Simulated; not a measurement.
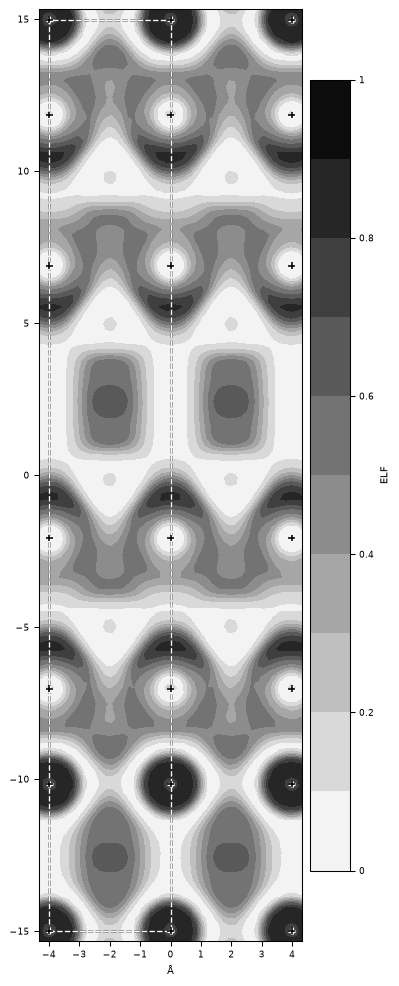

The ELF on a plane through atoms (crosses mark nuclei in the plane).

These are results of DFT PBEsol, scalar-relativistic, plane waves, PAW, not measurements.

Candidates:
A. CaGe2, a = 3.99 Å, b = 3.99 Å, c = 29.96 Å, α = 90.00°, β = 90.00°, γ = 120.00°. Space group R-3m; a cell that goes back to a database of computed crystals (as listed there, or changed since), not necessarily the ambient phase.
B. Si2Ni, a = 3.87 Å, b = 3.87 Å, c = 9.25 Å, α = 90.00°, β = 90.00°, γ = 120.00°. Space group R-3m; a generated structure, not necessarily the stable one; computed pressure about −3 GPa in this cell; computed without spin polarisation.

**Which system is this?**

Candidate A: CaGe2 on the (010) plane of the conventional cell, which holds Ca and Ge. Ca–Ge (3.14 Å): the ELF is about 0.25 at the midpoint (no localised pair shows between them).

Timing: of two timed runs behind this (PBEsol cell relaxation; inputs of 6 to 9 atoms), the shorter took 75 s of wall time and the longer 1.8 min, on 4 to 8 threads of Intel Xeon 6975P-C (Granite Rapids). The hosts were shared with other jobs. The program was a development build.
